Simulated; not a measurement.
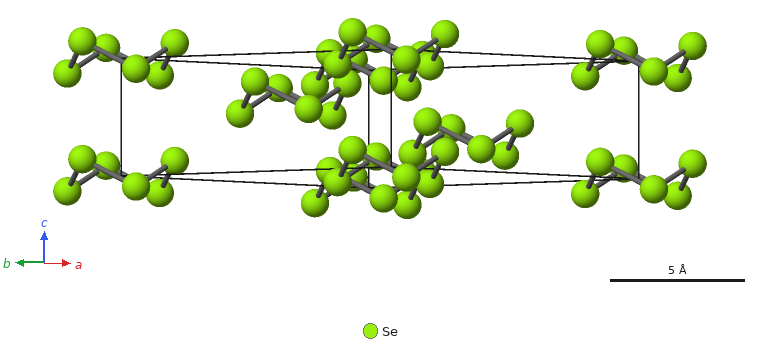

The structure as given in the input (ball-and-stick view of the cell 3 times as large as that of the calculation, set on its symmetry axes, seen at an oblique angle). Near neighbours in the crystal (not all of them lie inside the picture): Se has 2 Se at 2.34 Å.

# Band-structure calculation, with input and output: Se

System: Se (R-3, 6 atoms in the cell).
Method: DFT, PBEsol, all-electron LAPW, scalar-relativistic, no spin polarisation.

The structure derives from an entry of the Crystallography Open Database. It belongs to a series of runs on one base structure; here: equal xx and yy strain of -1 %. Figures and captions count atoms from 1; the log counts them from 0 in places.

## Log
```
LAPW: plane waves up to 9.440 Å⁻¹, error target 1.0e-3 eV per atom; small_component_spin mean_spin; Se in spheres of 1.169 Å, 24 of its electrons in bands, Dirac shells [] (how accurate: hamiltonian.pseudopotentials.lapw.basis_error, Limitations)
Engine: dft, x86_64-unknown-linux-gnu
Pseudopotentials: kind: all_electron
Pseudopotential: Se, LAPW, valence charge 24, lapw/all_electron/scalar/gaussian/Se, Koelling and Harmon's equation, gaussian nucleus
Functional definition: PBEsol
  exchange = pbesol_x
  correlation = pbesol_c
Crystal: 6 atoms, lattice volume = 161.769 Å³
Basis set: ecut = 339.5538295387169 eV, 2291 PW (Γ), FFT grids on a1+a2+a3, a2, a3, exchange–correlation at level 2
Bands: 87, of which v1, the nominal top of the filled ones, is band 72 counted from 1 (71 counted from 0)
Symmetry: 6 space group operations
Space group: R-3 (ITA 148), of the structure as read, at distance tolerance 5.4e-5 Å
k-points: 40 of 216
Non-local potential: Se, projectors of the file, none
Initial density: superposition of atomic densities (chi_scale 0.1, normalization cell)
Initial wavefunctions: plane waves of lowest kinetic energy (no species holds an atomic orbital)
Functional: x = pbesol(κ = 0.804, μ = 0.12345679012345678), c = pbesol(β = 0.046)
iter 1 solved again at ethr=4.20e-4 eV; its pass at ethr=1.00e-1 eV (dr2=6.05e-1 eV) is discarded
SCF iter   1: F=—  HF=-396484.717010 eV  |F-HF|=—  |Δ(HF+E_count)|=         —  Δρ=2.21e-2  dr2=6.03e-1  ethr=4.20e-4  ⟨swp⟩=2.4  Hψ=21542  notcnv=0
preconditioner: auto → Resta (q_TF=auto, 2.676 Å⁻¹)  ε∞=3.1  [insulator: Δε(μ)=1.414 eV  Ē_g=12.072 eV  σ=0.010 eV  W_gap=1.00  n_scr=42 (ndim 8)  ℏωp=17.5 eV  f_vac=0.193  D(μ)=0.00/eV (n_scr^D=0)  ε∞_Penn≈3.1]
SCF iter   2: F=—  HF=-396484.524501 eV  |F-HF|=—  |Δ(HF+E_count)|=   1.93e-1  Δρ=1.22e-2  dr2=2.02e-1  ethr=4.18e-4  ⟨swp⟩=2.0  Hψ=10081  notcnv=0
iter 3 solved again at ethr=3.53e-6 eV; its pass at ethr=1.40e-4 eV (dr2=5.08e-3 eV) is discarded
SCF iter   3: F=—  HF=-396484.464868 eV  |F-HF|=—  |Δ(HF+E_count)|=   5.96e-2  Δρ=1.72e-3  dr2=5.07e-3  ethr=3.53e-6  ⟨swp⟩=2.0  Hψ=17621  notcnv=0
SCF iter   4: F=—  HF=-396484.469614 eV  |F-HF|=—  |Δ(HF+E_count)|=         —  Δρ=6.19e-4  dr2=8.02e-4  ethr=3.52e-6  ⟨swp⟩=2.0  Hψ=10080  notcnv=0
the basis was enlarged: its passes take 886.0 KiB over the memory plan, 2 of 2 planned eigensolver slots
SCF iter   5: F=—  HF=-396484.469166 eV  |F-HF|=—  |Δ(HF+E_count)|=   4.48e-4  Δρ=1.90e-4  dr2=8.05e-5  ethr=5.57e-7  ⟨swp⟩=2.0  Hψ=9491  notcnv=0
SCF iter   6: F=—  HF=-396484.469201 eV  |F-HF|=—  |Δ(HF+E_count)|=   3.49e-5  Δρ=7.13e-5  dr2=1.06e-5  ethr=5.59e-8  ⟨swp⟩=3.0  Hψ=9931  notcnv=0
SCF iter   7: F=—  HF=-396484.469208 eV  |F-HF|=—  |Δ(HF+E_count)|=   6.57e-6  Δρ=2.94e-5  dr2=2.24e-6  ethr=7.36e-9  ⟨swp⟩=3.0  Hψ=9932  notcnv=0
SCF iter   8: F=—  HF=-396484.469209 eV  |F-HF|=—  |Δ(HF+E_count)|=   1.37e-6  Δρ=6.75e-6  dr2=1.19e-7  ethr=1.56e-9  ⟨swp⟩=3.0  Hψ=10042  notcnv=0
SCF iter   9: F=-396484.469209 eV  HF=-396484.469209 eV  |F-HF|=1.75e-8  |Δ(HF+E_count)|=   1.78e-7  Δρ=2.13e-6  dr2=1.18e-8  ethr=8.30e-11  ⟨swp⟩=3.0  Hψ=9991  notcnv=0
SCF 1 converged in 9 iterations: F = -396484.469209 eV  dr2 = 1.18e-8
NSCF: frozen V_eff on 31 k-points
SCF converged after 9 iterations
Free energy (F): -396484.469209 eV
Harris-Foulkes:  -396484.469209 eV  (|F-HF|=1.75e-8)
Internal energy: -396484.469209 eV  (E = F + TS)
E sigma→0 (E₀):  -396484.469209 eV
Fermi energy:    7.813315 eV
--- Per-component energies (eV) ---
  E_band       = -9866.160973
  E_kinetic    = 405846.394598
  E_xc         = -14097.226196
  E_electrostatic = -788233.637612  (all electrons and nuclei)
  E_smearing   = -0.000000  (= −TS)
  E_closure    = 0.000000  (closes the sum)
  E_atoms      = -396461.801402  (free atoms, spherical and without spin; not in F)
  Σ components = -396484.469209   (vs F -396484.469209, Δ=0.00e0)
  Basis errors (estimates in eV, not in F): energy 5.2e-4 per atom: plane waves 4.7e-4 (2.8e-4 summed), levels above the bands 0.0e0, relativity 1.4e-8, radial functions 4.3e-5, core shells 1.9e-9; eigenvalues (radial functions only) 6.4e-7; not estimated: angular momenta, meshes, grids; target (lapw.basis_error) 1.0e-3; muffin-tin radii Se 1.169 Å
--- Forces (eV/Å), atoms counted from 1 ---
  atom   1  Se     0.19980376     0.46185853     0.35044732
  atom   2  Se    -0.49988310    -0.05789414     0.35044732
  atom   3  Se     0.30007934    -0.40396439     0.35044732
  atom   4  Se    -0.19980376    -0.46185853    -0.35044732
  atom   5  Se     0.49988310     0.05789414    -0.35044732
  atom   6  Se    -0.30007934     0.40396439    -0.35044732
  max |Σ_I F_I| component: 5.55e-17 eV/Å
--- Stress (GPa, compression-positive) ---
        1.711787       0.000000       0.000000
        0.000000       1.711787       0.000000
        0.000000       0.000000       0.978759
  P = ⅓ Tr σ = 1.4674 GPa (14.674 kbar)
--- Band table (eV; the first three rows and the last of 40) ---
  k-point 0: bands = ["-200.6314", "-200.6312", "-200.6312", "-200.6309", "-200.6309", "-200.6308", "-140.4089", "-140.4080", "-140.4080", "-140.4059", "-140.4059", "-140.4049", "-140.3534", "-140.3527", "-140.3527", "-140.3513", "-140.3513", "-140.3507", "-140.1261", "-140.1261", "-140.1261", "-140.1260", "-140.1260", "-140.1260", "-40.9270", "-40.9018", "-40.9018", "-40.8681", "-40.8672", "-40.8672", "-40.8486", "-40.8486", "-40.8449", "-40.8294", "-40.8294", "-40.7956", "-40.6821", "-40.6797", "-40.6797", "-40.6766", "-40.6766", "-40.6763", "-40.6388", "-40.6375", "-40.6375", "-40.6347", "-40.6347", "-40.6333", "-40.6137", "-40.5987", "-40.5987", "-40.5797", "-40.5797", "-40.5723", "-8.7472", "-6.9498", "-6.9498", "-4.6469", "-4.6469", "-2.9128", "1.4329", "2.1908", "2.7321", "2.7321", "4.4749", "4.4749", "4.9851", "5.8560", "6.4221", "6.4221", "6.5125", "6.5125", "9.0353", "9.0353", "9.8954", "10.0252", "10.0252", "10.2220", "13.4070", "13.6703", "13.6703", "14.0222", "14.0222", "14.4234", "14.7741", "16.4446", "16.8485"]
  k-point 1: bands = ["-200.6314", "-200.6312", "-200.6312", "-200.6309", "-200.6309", "-200.6308", "-140.4089", "-140.4080", "-140.4080", "-140.4059", "-140.4059", "-140.4049", "-140.3534", "-140.3527", "-140.3527", "-140.3513", "-140.3513", "-140.3507", "-140.1261", "-140.1261", "-140.1261", "-140.1260", "-140.1260", "-140.1260", "-40.9271", "-40.9017", "-40.9016", "-40.8681", "-40.8673", "-40.8672", "-40.8486", "-40.8486", "-40.8449", "-40.8296", "-40.8294", "-40.7956", "-40.6821", "-40.6797", "-40.6797", "-40.6766", "-40.6765", "-40.6763", "-40.6388", "-40.6375", "-40.6375", "-40.6347", "-40.6347", "-40.6333", "-40.6137", "-40.5988", "-40.5986", "-40.5797", "-40.5796", "-40.5725", "-8.6714", "-7.0046", "-6.9577", "-4.6531", "-4.5523", "-2.9457", "1.5534", "2.1101", "2.4677", "2.6083", "4.1203", "4.4705", "4.5821", "6.1211", "6.2500", "6.3842", "6.7342", "6.8414", "8.7591", "8.9883", "9.5720", "10.1304", "10.2325", "10.6058", "13.1948", "13.6353", "13.9265", "14.1078", "14.5229", "14.8427", "15.8780", "16.0272", "16.5922"]
  k-point 2: bands = ["-200.6314", "-200.6312", "-200.6312", "-200.6309", "-200.6309", "-200.6308", "-140.4089", "-140.4080", "-140.4080", "-140.4059", "-140.4059", "-140.4049", "-140.3534", "-140.3527", "-140.3527", "-140.3513", "-140.3513", "-140.3507", "-140.1261", "-140.1261", "-140.1261", "-140.1260", "-140.1260", "-140.1260", "-40.9273", "-40.9016", "-40.9012", "-40.8681", "-40.8673", "-40.8671", "-40.8487", "-40.8486", "-40.8448", "-40.8299", "-40.8295", "-40.7954", "-40.6821", "-40.6798", "-40.6797", "-40.6766", "-40.6765", "-40.6763", "-40.6387", "-40.6376", "-40.6375", "-40.6346", "-40.6345", "-40.6333", "-40.6137", "-40.5990", "-40.5984", "-40.5797", "-40.5793", "-40.5728", "-8.4995", "-7.1253", "-6.9746", "-4.6630", "-4.3569", "-3.0533", "1.6195", "1.9516", "2.4604", "2.5761", "3.3287", "4.1827", "4.3004", "5.7509", "6.2815", "6.4172", "6.7882", "6.8496", "8.9848", "9.0679", "9.4050", "10.2785", "10.3763", "10.8544", "13.5876", "13.7701", "14.3145", "14.6371", "15.7019", "15.9165", "16.2122", "16.5991", "16.9827"]
  k-point 39: bands = ["-200.6314", "-200.6312", "-200.6312", "-200.6309", "-200.6309", "-200.6308", "-140.4089", "-140.4080", "-140.4080", "-140.4059", "-140.4059", "-140.4049", "-140.3534", "-140.3527", "-140.3527", "-140.3513", "-140.3513", "-140.3507", "-140.1261", "-140.1261", "-140.1261", "-140.1260", "-140.1260", "-140.1260", "-40.9271", "-40.9015", "-40.9015", "-40.8680", "-40.8674", "-40.8674", "-40.8486", "-40.8486", "-40.8448", "-40.8294", "-40.8294", "-40.7959", "-40.6819", "-40.6798", "-40.6798", "-40.6765", "-40.6765", "-40.6762", "-40.6389", "-40.6374", "-40.6374", "-40.6346", "-40.6346", "-40.6333", "-40.6145", "-40.5980", "-40.5980", "-40.5794", "-40.5794", "-40.5734", "-8.2331", "-7.1999", "-7.1999", "-4.7091", "-4.7091", "-2.3353", "1.7645", "2.1720", "2.1720", "3.0748", "3.5540", "3.5540", "3.7901", "5.6578", "5.6578", "5.8996", "5.8996", "7.2031", "8.6803", "8.6803", "9.0681", "10.8104", "11.5797", "11.5797", "14.0634", "14.0634", "14.8289", "15.9440", "16.3337", "16.8813", "16.8813", "16.8947", "16.8947"]
```

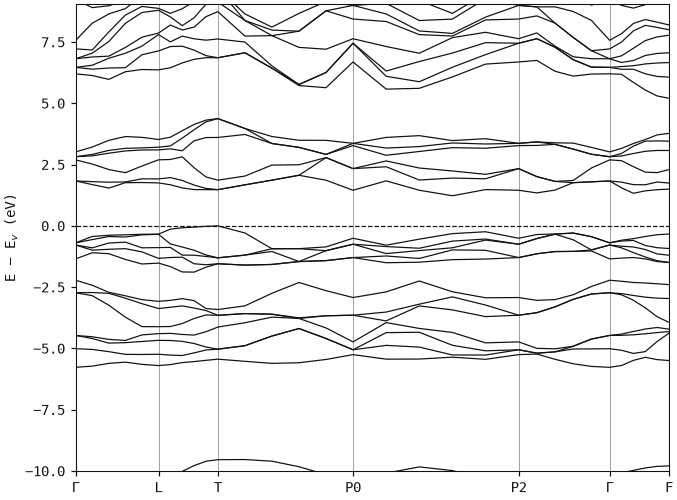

Band structure along Γ–L–T–P0–P2–Γ–F, with energies from the valence-band top. There is a gap of 1.23 eV on this path, indirect, from T to between P0 and P2.

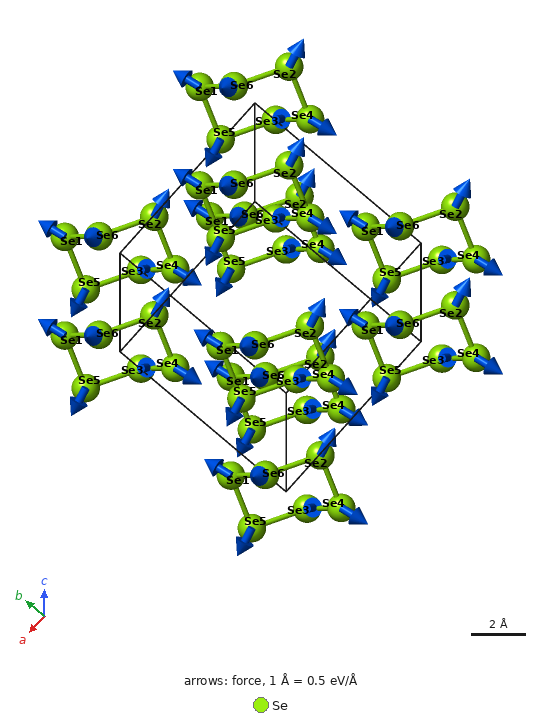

Forces on the atoms as blue arrows (ball-and-stick view of the cell 3 times as large as that of the calculation, set on its symmetry axes, seen at an oblique angle; atoms are numbered from 1 in the order of the input). The largest act on all 6 Se atoms (0.61 eV/Å). The geometry is not a stationary point of this energy.

This output came from the following input.

## Input file
```yaml
crystal:
  lattice:
    - [5.6241898633, 3.2471275315, 1.47633]
    - [-5.6241898633, 3.2471275315, 1.47633]
    - [0.0, -6.4942550631, 1.47633]
  atoms:
    - { symbol: Se, position: [0.28066, 0.16251, 0.91818] }
    - { symbol: Se, position: [0.91818, 0.28066, 0.16251] }
    - { symbol: Se, position: [0.16251, 0.91818, 0.28066] }
    - { symbol: Se, position: [0.71934, 0.83749, 0.08182] }
    - { symbol: Se, position: [0.08182, 0.71934, 0.83749] }
    - { symbol: Se, position: [0.83749, 0.08182, 0.71934] }
kpoints:
  mp_grid: { grid: [6, 6, 6] }
  band_path:
    path:
      - [0.0, 0.0, 0.0]
      - [0.5, 0.0, 0.0]
      - [0.5, -0.5, 0.5]
      - [0.2011188657, -0.7988811343, 0.2011188657]
      - [0.2011188657, 0.2011188657, 0.2011188657]
      - [0.0, 0.0, 0.0]
      - [0.5, -0.5, 0.0]
    npoints: 5
scf:
  occupations: { method: fermi_dirac, width: 0.01 }
hamiltonian:
  xc: pbesol
  pseudopotentials: { kind: all_electron, lapw: { basis_error: 0.001 } }
output:
  forces: true
  stress: true
  eigenvalues: true
```

Command:
```bash
dft run input.yaml --threads 2 --pin off --max-ram 8192MiB --backend cpu --events-out ev --progress --plain --runs-dir out
```

## Results in brief

| quantity | value |
| --- | --- |
| outcome | converged |
| space group (tolerance 0.01 Å) | R-3 (148) |
| electrons in bands | 144 |
| free energy | −396484.4692 eV |
| Fermi energy | 7.813 eV |
| gap on the k-point mesh | 1.24 eV |
| pressure | 1.47 GPa |
| largest force (length of the vector) | 0.613 eV/Å |
| hardware | 2 threads of AMD EPYC (Zen 5), 32 GiB of memory available, shared host |
| wall time | 32 s (CPU time 64 s) |
| peak memory | 1.1 GiB |
